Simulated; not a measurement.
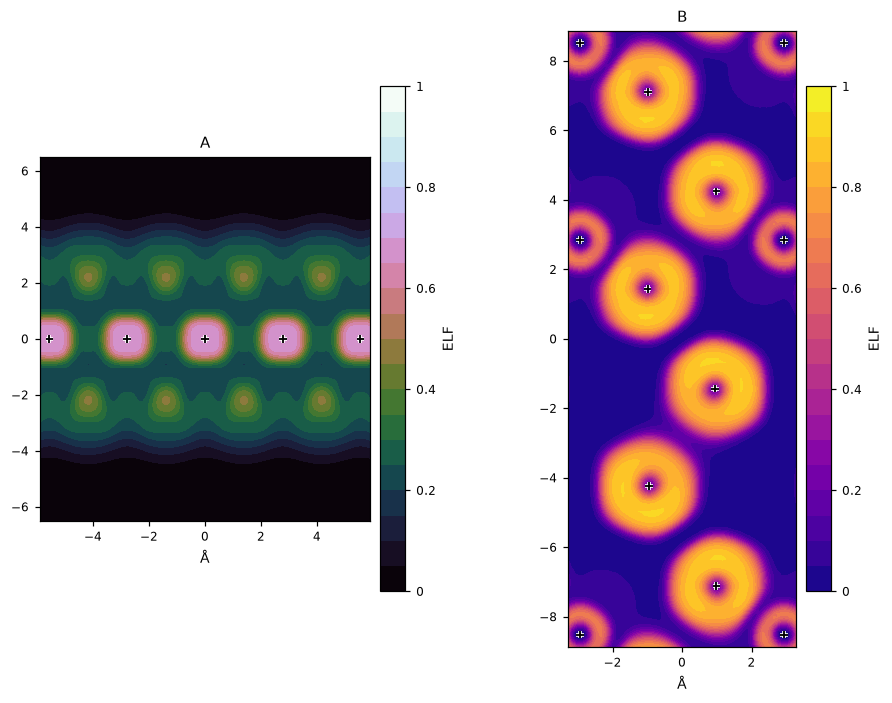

The electron localisation function of 2 systems, each on a plane through atoms (crosses mark nuclei in the plane).

The calculation used DFT PBE+D3(BJ), scalar-relativistic, plane waves, PAW.

System 1: Pt (slab), the (100) plane of the calculation cell, a cut from vacuum to vacuum. 

```
Pt
1.0
     5.55573    0.00000    0.00000
    -2.77787    4.81140    0.00000
     0.00000    0.00000   20.53624
Pt
12
Direct
  0.33333 0.16667 0.38956
  0.33333 0.66667 0.38956
  0.83333 0.16667 0.38956
  0.83333 0.66667 0.38956
  0.66667 0.33333 0.50158
  0.66667 0.83333 0.50158
  0.16667 0.33333 0.50158
  0.16667 0.83333 0.50158
  0.00000 0.50000 0.61357
  0.00000 0.00000 0.61357
  0.50000 0.50000 0.61357
  0.50000 0.00000 0.61357
```

System 2: TiCl₃, the (010) plane of the conventional cell. Space group R-3; changed on purpose from its base cell (volume × 0.94, shape and atoms relaxed); spin-polarised.

```
CELL_PARAMETERS angstrom
-2.93606 5.08541 0.00000
5.87212 0.00000 0.00000
0.00000 0.00000 -17.03208
ATOMIC_POSITIONS crystal
Ti 0.00000 0.00000 0.66658
Ti 0.33333 0.66667 0.33325
Ti 0.66667 0.33333 0.99991
Ti 0.66667 0.33333 0.66675
Ti 0.00000 0.00000 0.33342
Ti 0.33333 0.66667 0.00009
Cl 0.00037 0.33720 0.91766
Cl 0.33370 0.00387 0.58433
Cl 0.66703 0.67054 0.25099
Cl 0.33684 0.99963 0.91766
Cl 0.67017 0.66630 0.58433
Cl 0.00351 0.33297 0.25099
Cl 0.66280 0.66316 0.91766
Cl 0.99613 0.32983 0.58433
Cl 0.32946 0.99649 0.25099
Cl 0.33297 0.32946 0.74901
Cl 0.66630 0.99613 0.41567
Cl 0.99963 0.66280 0.08234
Cl 0.99649 0.66703 0.74901
Cl 0.32983 0.33370 0.41567
Cl 0.66316 0.00037 0.08234
Cl 0.67054 0.00351 0.74901
Cl 0.00387 0.67017 0.41567
Cl 0.33720 0.33684 0.08234
```

Which map belongs to which system?

Answer. Panel A is system 1, Pt: the plane holds Pt. Pt–Pt (2.78 Å): the ELF is about 0.30 at the midpoint; no shared electron pair shows on this line. Panel B is system 2, TiCl₃: the plane holds Ti and Cl. Ti–Cl (2.40 Å): the ELF peaks at about 0.85 in the valence shell of Cl, 0.8 Å from its nucleus, and is about 0.40 at the midpoint.

Wall times: PBE+D3(BJ) relaxation (12 atoms), 22 s on 4 threads of Intel Xeon 6975P-C (Granite Rapids); PBE+D3(BJ) fixed-volume relaxation (8 atoms), 3.1 min on 2 threads of Intel Xeon at 2.7 GHz. Launch command of the longer: `dft run input.yaml --threads 2 --pin off --max-ram 5120MiB --backend cpu --events-out ev --progress --plain --runs-dir out`. The times give a sense of scale, and aren't a controlled comparison. The hosts were shared, and the program was a development build.
